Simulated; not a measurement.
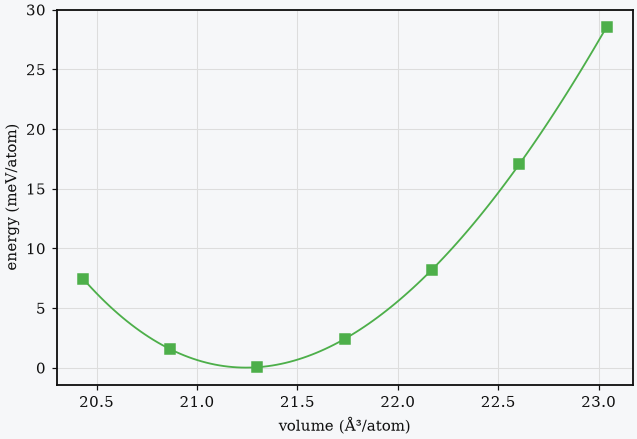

Plotted: energy against volume.

How it was computed, with an electronic-structure code: plane-wave DFT, no spin polarisation; energies at scaled volumes of the given cell, shape and fractions fixed, counted from the fit's minimum, third-order Birch-Murnaghan fit. Level: BLYP with D3(BJ).

Question: For which of these solids was it computed?
A. GaP, F-43m (No. 216)
B. HgS, Fm-3m (No. 225)
C. TaN, Fm-3m (No. 225)

Answer: B, HgS: energy from 0.03 meV/atom to 28.58 meV/atom, V0 21.24 Å³/atom, B0 71.1 GPa. The others give: TaN, energy from 0.01 meV/atom to 65.54 meV/atom, V0 10.59 Å³/atom, B0 340 GPa; GaP, energy from 0.00 meV/atom to 20.36 meV/atom, V0 20.23 Å³/atom, B0 81.1 GPa.

For GaP, limits of the calculation: the functional was run on potentials made for another functional.

For HgS, limits of the calculation: the functional was run on potentials made for another functional; spin-orbit coupling left out, heavy elements.

For TaN, limits of the calculation: the functional was run on potentials made for another functional.

Cost: 3 timed runs behind this (BLYP+D3(BJ) equation of state; inputs of 2 atoms) took 5.5 to 7 s of wall time each, on 2 threads of Arm Neoverse V1 or Arm Neoverse V2. The hosts were shared, and the program was a development build.
